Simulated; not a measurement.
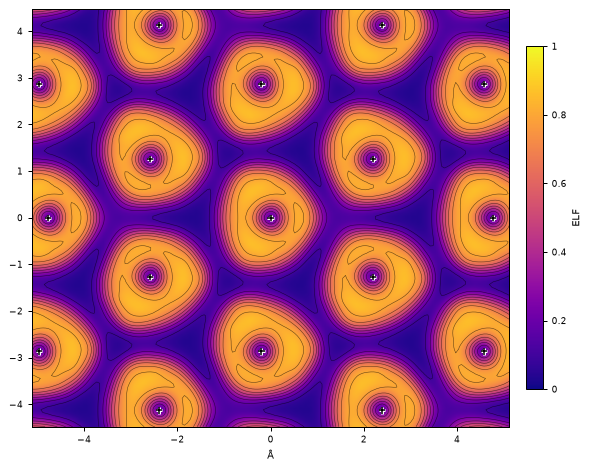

The electron localisation function on a plane through atoms (crosses mark nuclei in the plane).

Level of theory: DFT PBEsol, scalar-relativistic, plane waves, PAW.

Candidates:
A. NbSi$_{31}$ (cell with a defect), a = 9.41 Å, b = 9.41 Å, c = 9.41 Å, α = 109.47°, β = 109.47°, γ = 109.47°. Spin-polarised.
B. Al$_{2}$O$_{3}$, a = 7.01 Å, b = 7.01 Å, c = 7.01 Å, α = 85.77°, β = 85.77°, γ = 85.77°. Space group R-3c; a cell that goes back to a database of computed crystals (as listed there, or changed since), not necessarily the ambient phase.
C. EuCu$_{2}$Sn$_{2}$, a = 11.01 Å, b = 4.23 Å, c = 4.73 Å, α = 90.00°, β = 109.20°, γ = 90.00°. Space group C2/m; a cell that goes back to a database of computed crystals (as listed there, or changed since), not necessarily the ambient phase; no Hubbard U on the f states and no spin–orbit coupling; spin-polarised.

### Which system is this?

Candidate B: Al$_{2}$O$_{3}$ on the (111) plane of the calculation cell, which holds O.

Time and hardware: 3 timed runs behind this (inputs of 5 to 40 atoms) needed 4 to 70 s of wall time each, on 8 threads of Intel Xeon 6975P-C (Granite Rapids) or Intel Xeon at 2.5 GHz (Skylake/Cascade Lake). The hosts were shared with other jobs. The program was a development build.
